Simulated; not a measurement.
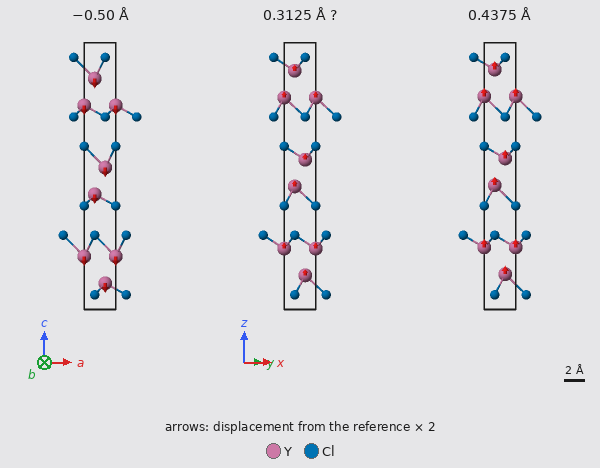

A scan of crystalline YCl (R-3m): the whole Y sublattice is shifted rigidly, along Cartesian [0 0 1], all else fixed. Style: ball-and-stick. Shown: the conventional cell (3 times the calculation's cell), along the b axis. Red arrows: displacements from the reference. Lengths and directions refer to the drawn axes.

The calculation used DFT r2SCAN, scalar-relativistic, plane waves, PAW. Settings: plane-wave cutoff 500 eV; k-point mesh 12 × 12 × 12; occupations gaussian; smearing width 0.15 eV; no spin polarisation. Energies (free energies at the smearing named) are counted from the cell as listed in its source, which wasn't relaxed.

```tsv
displacement (Å)	energy change (meV/cell)
−0.5000	1212
−0.2500	329
0.0000	0
0.1250	85
0.1875	188
0.3125	?
0.3750	712
0.4375	948
```

> Fill in the missing row.

A straight line between the two neighbours gives 537 meV/cell. A cubic through the four nearest rows (0.1250, 0.1875, 0.3750, 0.4375) gives, with Lagrange weights, (−0.2000)(85) + (0.5000)(188) + (1.0000)(712) + (−0.3000)(948) = 505 meV/cell. The calculation gives 505 meV/cell, so the cubic is right to the digits shown and the straight line 32 meV/cell too high, as the curve bends upwards here.

The whole profile:

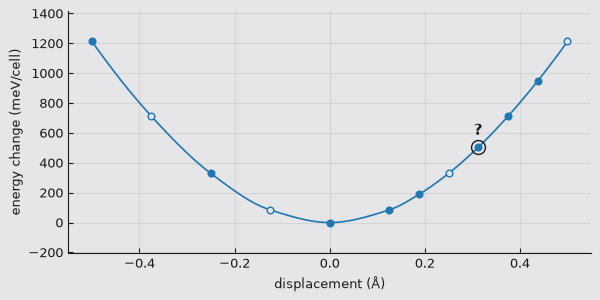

Cost: 8 of the runs behind this (r2SCAN single point; inputs of 4 atoms) took 67 s to 2.8 min of wall time each (median 1.7 min), on one thread of Arm Neoverse V1 or Arm Neoverse V2. Launch command: `dft run input.yaml --threads 1 --pin off --max-ram 2560MiB --backend cpu --events-out ev --progress --plain --runs-dir out`. The hosts were shared with other jobs. The program was a development build.
